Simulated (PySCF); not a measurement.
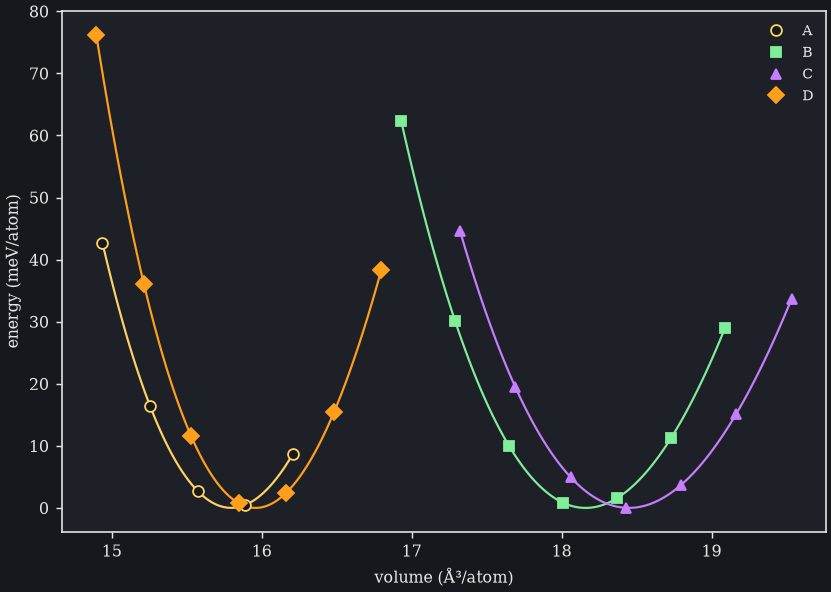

Plotted: energy against volume, with one curve for each element, for Mo, Nb, Ta and W (all in space group Im-3m (No. 229)). The labels are replaced by letters.

Computed with PySCF 2.14.0: periodic DFT in Gaussian orbitals, no spin polarisation; energies at scaled volumes of the given cell, shape and fractions fixed, counted from the fit's minimum, third-order Birch-Murnaghan fit. Level: PBE.

```tsv
setting	value
k mesh	4×4×4
occupations	Fermi–Dirac
smearing width	0.05 eV
potentials	DZVP MOLOPT SR/GTH PBE
```

> Which letter stands for which compound?

A: Mo; B: Ta; C: Nb; D: W.

Keep in mind: coarse k mesh.

Time and hardware: 4 timed runs behind this took 2 to 6.4 min of wall time each, on 4 threads of various AMD EPYC, Arm Neoverse and Intel Xeon processors. The hosts were shared, so the times are rough.
